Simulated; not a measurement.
# ZnGaAsSe: short molecular dynamics

The task, for ZnGaAsSe: follow short trajectories in a supercell.

Method: DFT PBE, scalar-relativistic, plane waves, PAW.

## 1. The system as given

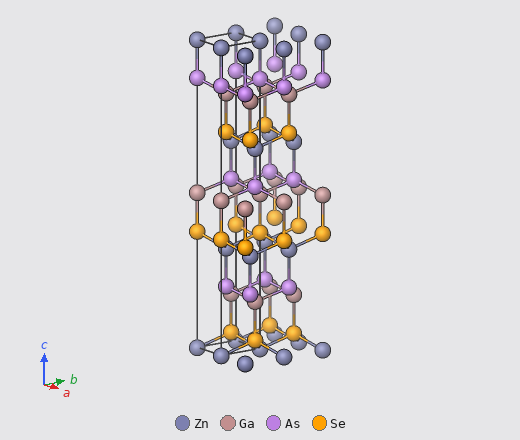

The starting structure, seen slightly off an axis (zinc blue, gallium pink, arsenic purple, selenium orange). 2×2×1 cells are drawn. Atoms on the faces are drawn again on the opposite ones. The cell drawn here is the conventional one.

As a file:

```
Zn Ga As Se
1.0
     2.02878    1.17132    6.64064
    -2.02878    1.17132    6.64064
     0.00000   -2.34264    6.64064
Zn Ga As Se
1 1 1 1
Direct
  0.00187 0.00187 0.00187
  0.49840 0.49840 0.49840
  0.12546 0.12546 0.12546
  0.62427 0.62427 0.62427
```

Source of the structure: the Materials Project (structure only).

## 2. A first look at the start

Input file input.yaml:

```yaml
crystal:
  lattice:
    - [2.0287835702, 1.1713187404, 6.6406380863]
    - [-2.0287835702, 1.1713187404, 6.6406380863]
    - [0.0, -2.3426374808, 6.6406380863]
  atoms:
    - { symbol: Zn, position: [0.001873, 0.001873, 0.001873] }
    - { symbol: Ga, position: [0.498398, 0.498398, 0.498398] }
    - { symbol: As, position: [0.125456, 0.125456, 0.125456] }
    - { symbol: Se, position: [0.624274, 0.624274, 0.624274] }
basis:
  ecutwfc: 420
kpoints:
  mp_grid: { grid: [6, 6, 6] }
hamiltonian:
  xc: pbe
scf:
  occupations: { method: gaussian, width: 0.1 }
output:
  forces: true
  stress: true
  eigenvalues: true
```

On the command line:

```console
$ dft run input.yaml --threads 4 --pin off --max-ram 5120MiB --backend cpu --events-out ev --progress --plain --runs-dir out
```

What it wrote, cut to the lines that bear on the results:

```text
Warning: RAYON_NUM_THREADS=4 ignored (pool sized by the plan → 4); use --threads N
[...]
Pseudopotentials: kind: paw
Pseudopotential: Zn, paw, valence charge 12, recommended cutoff 420 eV (normal), Zn.paw
Pseudopotential: Ga, paw, valence charge 13, recommended cutoff 420 eV (normal), Ga.paw
Pseudopotential: As, paw, valence charge 15, recommended cutoff 420 eV (normal), As.paw
Pseudopotential: Se, paw, valence charge 16, recommended cutoff 420 eV (normal), Se.paw
Functional definition: PBE
[...]
Crystal: 4 atoms, lattice volume = 94.683 Å³
Basis set: ecut = 420 eV, 1853 PW (Γ), FFT grids on a1−a3, a2−a3, a3, exchange–correlation on 60×60×96 points (8 copies of the dense FFT grid, shifted against one another)
Bands: 34, of which v1, the nominal top of the filled ones, is band 28 counted from 1 (27 counted from 0)
Symmetry: 6 space group operations
Space group: R3m (ITA 160), of the structure as read, at distance tolerance 4.6e-5 Å
k-points: 32 of 216 (time reversal used)
[...]
SCF iter   1: F=—  HF=-17429.302266 eV  |F-HF|=—  |Δ(HF+E_count)|=         —  Δρ=1.36e-3  dr2=4.61e-3  ethr=1.77e-3  ⟨swp⟩=5.2  Hψ=4286  notcnv=0
[...]
SCF iter   7: F=-17429.300519 eV  HF=-17429.300519 eV  |F-HF|=1.94e-7  |Δ(HF+E_count)|=   6.84e-7  Δρ=1.04e-5  dr2=9.27e-8  ethr=1.79e-10  ⟨swp⟩=5.1  Hψ=4938  notcnv=0
[...]
SCF converged after 7 iterations
Free energy (F): -17429.300519 eV
[...]
E sigma→0 (E₀):  -17429.300519 eV
Entropy (-TS):   -0.000001 eV (-0.000 meV/atom)
Fermi energy:    7.292208 eV
[...]
--- Forces (eV/Å), atoms counted from 1 ---
  atom   1  Zn     0.00000000     0.00000000     0.03439558
  atom   2  Ga     0.00000000     0.00000000    -0.00413209
  atom   3  As     0.00000000     0.00000000    -0.00853690
  atom   4  Se     0.00000000    -0.00000000    -0.02166995
[...]
--- Stress (GPa, compression-positive) ---
        0.010892       0.000000       0.000000
        0.000000       0.010892      -0.000000
        0.000000       0.000000       0.059578
  P = ⅓ Tr σ = 0.0271 GPa (0.271 kbar)
--- Band table (eV; the first three rows and the last of 32) ---
[...]
```

It took 4.8 s on 4 threads of Arm Neoverse N1, shared host; peak memory 0.5 GiB.

No relaxation comes first: the listed cell is the starting point.

## 3. The perfect supercell on the trajectory's mesh

Input file input.yaml:

```yaml
crystal:
  lattice:
    - [4.0575671404, -7.0279124423, 0.0]
    - [8.1151342809, 0.0, 0.0]
    - [4.0575671404, -2.3426374808, 6.6406380863]
  atoms:
    - { symbol: Zn, position: [0.498127, 0.998127, 0.005619] }
    - { symbol: Zn, position: [0.998127, 0.998127, 0.005619] }
    - { symbol: Zn, position: [0.498127, 0.498127, 0.005619] }
    - { symbol: Zn, position: [0.998127, 0.498127, 0.005619] }
    - { symbol: Ga, position: [0.001602, 0.501602, 0.495194] }
    - { symbol: Ga, position: [0.501602, 0.501602, 0.495194] }
    - { symbol: Ga, position: [0.001602, 0.001602, 0.495194] }
    - { symbol: Ga, position: [0.501602, 0.001602, 0.495194] }
    - { symbol: As, position: [0.374544, 0.874544, 0.376368] }
    - { symbol: As, position: [0.874544, 0.874544, 0.376368] }
    - { symbol: As, position: [0.374544, 0.374544, 0.376368] }
    - { symbol: As, position: [0.874544, 0.374544, 0.376368] }
    - { symbol: Se, position: [0.875726, 0.375726, 0.872822] }
    - { symbol: Se, position: [0.375726, 0.375726, 0.872822] }
    - { symbol: Se, position: [0.875726, 0.875726, 0.872822] }
    - { symbol: Se, position: [0.375726, 0.875726, 0.872822] }
  symmetry: { detect: false }
basis:
  ecutwfc: 420
kpoints:
  mp_grid: { grid: [2, 2, 2], shift: [0.5, 0.5, 0.5] }
hamiltonian:
  xc: pbe
scf:
  occupations: { method: gaussian, width: 0.1 }
output:
  forces: true
  stress: true
  eigenvalues: true
```

On the command line:

```console
$ dft run input.yaml --threads 4 --pin off --max-ram 5120MiB --backend cpu --events-out ev --progress --plain --runs-dir out
```

What it wrote, cut to the lines that bear on the results:

```text
Warning: RAYON_NUM_THREADS=4 ignored (pool sized by the plan → 4); use --threads N
[...]
[... 6 set-up lines as earlier in the session ...]
[...]
Crystal: 16 atoms, lattice volume = 378.732 Å³
Basis set: ecut = 420 eV, 7391 PW (Γ), exchange–correlation on 120×120×120 points (8 copies of the dense FFT grid, shifted against one another)
Bands: 135, of which v1, the nominal top of the filled ones, is band 112 counted from 1 (111 counted from 0)
Symmetry: 1 space group operations
k-points: 4 of 8 (time reversal used)
[...]
SCF iter   9: F=-69717.269791 eV  HF=-69717.269791 eV  |F-HF|=2.30e-8  |Δ(HF+E_count)|=   3.72e-7  Δρ=1.86e-6  dr2=1.42e-8  ethr=4.46e-11  ⟨swp⟩=8.0  Hψ=2255  notcnv=0
[...]
SCF converged after 9 iterations
Free energy (F): -69717.269791 eV
[...]
E sigma→0 (E₀):  -69717.269791 eV
Fermi energy:    7.670307 eV
[...]
--- Forces (eV/Å), atoms counted from 1 ---
  atom   1  Zn    -0.02867465     0.01655536     0.02424532
  atom   2  Zn    -0.02867470     0.01655537     0.02424526
  atom   3  Zn    -0.02867477     0.01655538     0.02424526
  atom   4  Zn    -0.02867466     0.01655531     0.02424530
  atom   5  Ga    -0.00618660     0.00357188    -0.00664639
  atom   6  Ga    -0.00618655     0.00357172    -0.00664631
  atom   7  Ga    -0.00618653     0.00357179    -0.00664635
  atom   8  Ga    -0.00618646     0.00357178    -0.00664646
[...]
--- Stress (GPa, compression-positive) ---
       -0.502789       0.591734      -0.376968
        0.591734       0.180487       0.217643
       -0.376968       0.217643       0.457546
  P = ⅓ Tr σ = 0.0451 GPa (0.451 kbar)
--- Band table (eV) ---
[...]
```

Run time: 13 s. Hardware: 4 threads of Arm Neoverse N1, shared host; peak memory 1.3 GiB.

## 4. Dynamics at 2600 K

15 steps of 3 fs with no thermostat (constant energy), velocities drawn for 2600 K, at 1.10 times the reference volume.

input.yaml: that of step 3 with these lines changed.

```diff
@@ -2,5 +2,5 @@
   lattice:
-    - [4.0575671404, -7.0279124423, 0.0]
-    - [8.1151342809, 0.0, 0.0]
-    - [4.0575671404, -2.3426374808, 6.6406380863]
+    - [4.1885458762, -7.2547742674, 0.0]
+    - [8.3770917524, 0.0, 0.0]
+    - [4.1885458762, -2.4182580891, 6.8549986504]
   atoms:
@@ -22,3 +22,2 @@
     - { symbol: Se, position: [0.375726, 0.875726, 0.872822] }
-  symmetry: { detect: false }
 basis:
@@ -30,3 +29,5 @@
 scf:
-  occupations: { method: gaussian, width: 0.1 }
+  occupations: { method: fermi_dirac, width: 0.2241 }
+  lower_state_search: "off"
+  convergence: { dr2_threshold: 1.0e-07 }
 output:
@@ -34,2 +35,8 @@
   stress: true
-  eigenvalues: true
+md:
+  timestep: 3.0
+  n_steps: 15
+  ensemble: nve
+  temperature: 2600.0
+  initial_velocities: maxwell_boltzmann
+  seed: 32846
```

On the command line:

```console
$ dft run input.yaml --threads 4 --pin off --max-ram 5120MiB --backend cpu --events-out ev --progress --plain --runs-dir out
```

What it wrote, cut to the lines that bear on the results:

```text
Warning: md: disabling space-group detection — thermal motion breaks the input geometry's symmetry, so no spatial operation reduces the k-mesh or symmetrises the density; time reversal is kept, so that k and −k are solved as one point where they differ and the mesh holds both, and exact [...]
Warning: output.stress: scf.convergence.dr2_threshold = 1e-7 eV (the SCF's general default) is looser than the 1.6e-9 eV advised for a printed stress (1e-10 eV for each atom of the cell: 16). What an SCF threshold leaves in a stress goes as its square root, and in the free energy as the [...]
Warning: RAYON_NUM_THREADS=4 ignored (pool sized by the plan → 4); use --threads N
band count auto-derived: 143 (N_el = 224.0; filled up to band 112; 135 by the electrons, moments and atoms)
[...]
[... 6 set-up lines as earlier in the session ...]
[...]
Crystal: 16 atoms, lattice volume = 416.605 Å³
Basis set: ecut = 420 eV, 8081 PW (Γ), exchange–correlation on 120×120×120 points (8 copies of the dense FFT grid, shifted against one another)
Bands: 143, of which v1, the nominal top of the filled ones, is band 112 counted from 1 (111 counted from 0)
[... 1 set-up line as earlier in the session ...]
k-points: 4 of 8 (time reversal used)
[...]
SCF iter   1: F=—  HF=-69716.734219 eV  |F-HF|=—  |Δ(HF+E_count)|=         —  Δρ=2.19e-3  dr2=3.67e-2  ethr=1.77e-3  ⟨swp⟩=5.2  Hψ=2153  notcnv=0
[...]
md step     0: t =     0.00 fs  T =  2600.0 K  F+E_penalty+E_count = -69716.72543964 eV  E_kin = 5.041140 eV  conserved = -69711.68429968 eV  P_inst = -2.9644 GPa  (9 SCF iters)
[...]
md step     3: t =     9.00 fs  T =  2440.4 K  F+E_penalty+E_count = -69716.41575289 eV  E_kin = 4.731729 eV  conserved = -69711.68402425 eV  P_inst = -2.6833 GPa  (8 SCF iters)
[...]
md step     4: t =    12.00 fs  T =  2318.3 K  F+E_penalty+E_count = -69716.17854491 eV  E_kin = 4.494999 eV  conserved = -69711.68354551 eV  P_inst = -2.4828 GPa  (8 SCF iters)
[...]
```

## 5. The output, continued: dynamics (nve) at 2600 K, volume x 1.1

Output, continued, cut to the lines that bear on the results:

```text
SCF iter   1: F=—  HF=-69715.885792 eV  |F-HF|=—  |Δ(HF+E_count)|=         —  Δρ=3.06e-4  dr2=1.25e-4  ethr=9.07e-8  ⟨swp⟩=3.0  Hψ=1876  notcnv=0  defer=5
[...]
md step     5: t =    15.00 fs  T =  2167.8 K  F+E_penalty+E_count = -69715.88596290 eV  E_kin = 4.203195 eV  conserved = -69711.68276826 eV  P_inst = -2.2424 GPa  (5 SCF iters)
[...]
md step     7: t =    21.00 fs  T =  1812.0 K  F+E_penalty+E_count = -69715.19347498 eV  E_kin = 3.513208 eV  conserved = -69711.68026672 eV  P_inst = -1.6968 GPa  (4 SCF iters)
[...]
md step     9: t =    27.00 fs  T =  1456.0 K  F+E_penalty+E_count = -69714.50010342 eV  E_kin = 2.822967 eV  conserved = -69711.67713630 eV  P_inst = -1.1823 GPa  (4 SCF iters)
[...]
md step    11: t =    33.00 fs  T =  1197.1 K  F+E_penalty+E_count = -69713.99618199 eV  E_kin = 2.321049 eV  conserved = -69711.67513276 eV  P_inst = -0.8433 GPa  (4 SCF iters)
[...]
E sigma→0 (E₀):  -69713.785052 eV
Entropy (-TS):   -0.190738 eV (-11.921 meV/atom)
Fermi energy:    6.427222 eV
[...]
--- Forces (eV/Å), atoms counted from 1 ---
  atom   1  Zn     0.40137077    -0.57467882    -0.12751805
  atom   2  Zn    -1.05820255    -0.75704480     0.57168307
  atom   3  Zn    -0.24118986     0.67732037    -1.52185262
  atom   4  Zn    -1.42483154    -0.88776520     0.85596771
  atom   5  Ga    -0.72103776    -0.14289500    -2.82164666
  atom   6  Ga     0.64123257     0.02885018     0.49154169
  atom   7  Ga    -0.54386689    -1.49499836     0.42033152
  atom   8  Ga    -0.00224928     1.81989982     0.32190273
[...]
--- Stress (GPa, compression-positive) ---
       -2.559177       0.810207      -0.523158
        0.810207      -1.982735       0.814171
       -0.523157       0.814171      -0.029851
  P = ⅓ Tr σ = -1.5239 GPa (-15.239 kbar)
--- MD trajectory: 15 steps, t = 0.0 → 45.0 fs ---
  final state: T = 1135.9 K   F+E_penalty+E_count = -69713.88042055 eV   E_kin = 2.202396 eV
  conserved energy: peak-to-peak 9.273e-3 eV (5.796e-4 eV/atom) over 45.0 fs
```

Run time: 3.5 min. Hardware: 4 threads of Arm Neoverse N1, shared host; peak memory 1.6 GiB.

## 6. Traces and frames

Step by step (energy changes from step 0; pressure with its kinetic part):

```tsv
time (fs)	T (K)	potential (meV/atom)	conserved (meV/atom)	pressure (GPa)
0.0	2600	0.0	0.00	-3.0
3.0	2583	2.0	0.00	-2.9
6.0	2530	8.5	0.00	-2.8
9.0	2440	19.4	0.02	-2.7
12.0	2318	34.2	0.05	-2.5
15.0	2168	52.5	0.10	-2.2
18.0	1996	73.4	0.16	-2.0
21.0	1812	95.7	0.25	-1.7
24.0	1628	118.2	0.35	-1.4
27.0	1456	139.1	0.45	-1.2
30.0	1309	157.0	0.53	-1.0
33.0	1197	170.6	0.57	-0.8
36.0	1126	179.2	0.58	-0.8
39.0	1096	182.9	0.54	-0.8
42.0	1102	182.0	0.47	-0.8
45.0	1136	177.8	0.39	-0.9
```

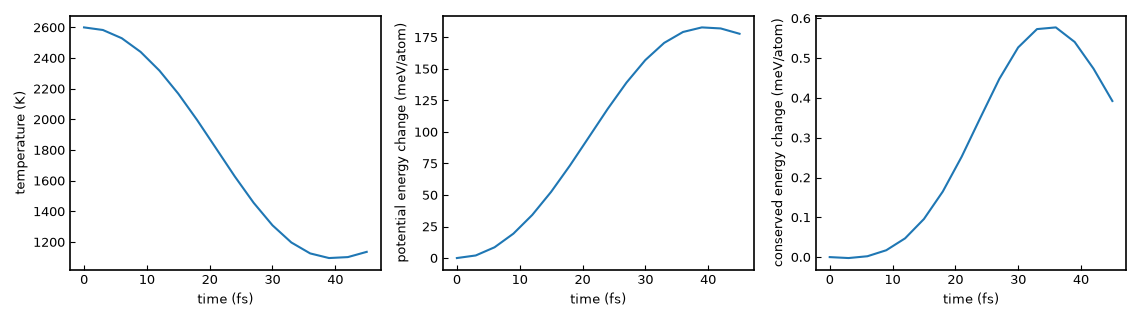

Traces against time.

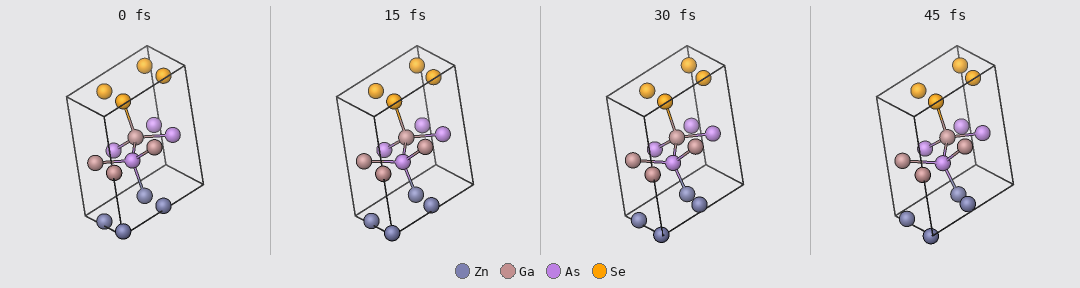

Four frames. Bonds are those of the first frame, kept until they stretch by 40 %. Each atom of the cell is drawn once.

Frames as positions (Å) and forces (eV/Å):

```xyz
16
Lattice="4.189 -7.255 0.000 8.377 0.000 0.000 4.189 -2.418 6.855" Properties=species:S:1:pos:R:3:forces:R:3 pbc="T T T" time_fs=30.0 T_K=1309
Zn   10.334   -3.366    0.250    0.403   -0.546   -0.052
Zn   12.778   -7.111   -0.186   -0.817   -0.650    0.486
Zn    6.103   -3.780    0.134   -0.201    0.570   -1.786
Zn    8.653   -6.998    0.187   -1.852   -1.221    1.119
Ga    6.453   -1.155    3.573   -0.564   -0.052   -3.334
Ga    8.226   -4.879    3.394    0.509   -0.054    0.368
Ga    2.059   -1.072    3.337   -0.920   -1.428    0.423
Ga    4.260   -4.947    3.388    0.033    2.207    0.446
As   10.393   -3.713    2.645    0.320    0.422    0.394
As   12.600   -7.085    2.588   -0.202   -2.045   -1.318
As    6.382   -3.639    2.386   -0.819    0.537    2.217
As    8.247   -7.263    2.696    1.793    0.244   -0.656
Se   10.615   -8.444    5.801   -0.015   -0.199    2.771
Se    8.129   -4.901    5.984    0.947    0.134    0.020
Se   14.603   -8.727    5.924    2.204    1.152   -0.957
Se   12.606   -5.046    5.938   -0.818    0.929   -0.141
16
Lattice="4.189 -7.255 0.000 8.377 0.000 0.000 4.189 -2.418 6.855" Properties=species:S:1:pos:R:3:forces:R:3 pbc="T T T" time_fs=45.0 T_K=1136
Zn   10.281   -3.260    0.353    0.401   -0.575   -0.128
Zn   12.851   -7.067   -0.277   -1.058   -0.757    0.572
Zn    6.005   -3.831    0.111   -0.241    0.677   -1.522
Zn    8.720   -6.920    0.301   -1.425   -0.888    0.856
Ga    6.515   -1.131    3.538   -0.721   -0.143   -2.822
Ga    8.171   -4.902    3.407    0.641    0.029    0.492
Ga    2.006   -1.060    3.324   -0.544   -1.495    0.420
Ga    4.297   -4.919    3.400   -0.002    1.820    0.322
As   10.366   -3.741    2.693    0.329    0.486    0.392
As   12.610   -7.071    2.544   -0.231   -1.491   -1.344
As    6.400   -3.625    2.368   -0.935    0.631    1.883
As    8.247   -7.259    2.731    1.642    0.008   -0.576
Se   10.687   -8.441    5.798    0.060   -0.197    2.271
Se    8.039   -4.927    5.985    1.203    0.095    0.040
Se   14.645   -8.819    5.866    1.786    0.796   -0.752
Se   12.598   -5.119    5.911   -0.903    1.003   -0.105
```

Pair distribution functions g(r) over the second half, up to half the cell's height:

```tsv
r (Å)	Se-Zn	As-Ga	As-Zn	Ga-Se
2.05	0.0	0.0	0.0	0.0
2.15	2.2	0.0	0.0	0.0
2.25	2.0	3.1	3.6	4.1
2.35	3.8	4.7	1.4	0.0
2.45	6.9	9.9	3.0	0.0
2.55	4.4	6.8	2.8	6.8
2.65	2.2	5.9	0.0	2.6
2.75	6.2	6.5	1.4	0.0
2.85	2.9	1.6	1.3	0.0
2.95	2.1	0.0	0.0	0.0
3.05	1.1	0.0	0.0	0.0
3.15	1.0	0.0	0.0	0.0
3.25	0.5	0.0	0.0	0.0
3.35	0.5	0.0	0.0	0.0
```

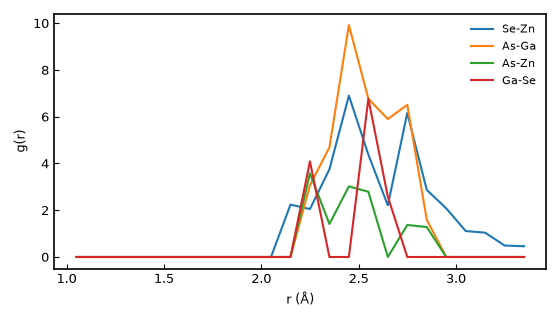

Pair distribution functions, second half of the run.

## 7. What came out

```
                                                 quantity                                  value
               mean temperature, second half (2600 K run)                   1256 K, spread 182 K
                  mean pressure, second half (2600 K run)                               -1.0 GPa
mean potential energy above the perfect cell (2600 K run)                           197 meV/atom
       mean square move, first to last frame (2600 K run)  As 0.04, Ga 0.04, Se 0.11, Zn 0.22 Å²
      largest change of the conserved energy (2600 K run)                          0.58 meV/atom
```

**Reading.** Over the second half of the 2600 K run the temperature averages 1256 K, with a standard deviation of 182 K; without a thermostat part of the starting kinetic energy has gone into potential energy. The conserved energy moves by 0.58 meV/atom, 0.2 % of the kinetic energy at the starting temperature, which is small. Among the stored frames no atom gets farther than 0.5 Å from its first place (drift of the whole removed), against a shortest distance of 2.54 Å, so within this short run the atoms stay near their sites. The trajectories are far too short for converged averages.
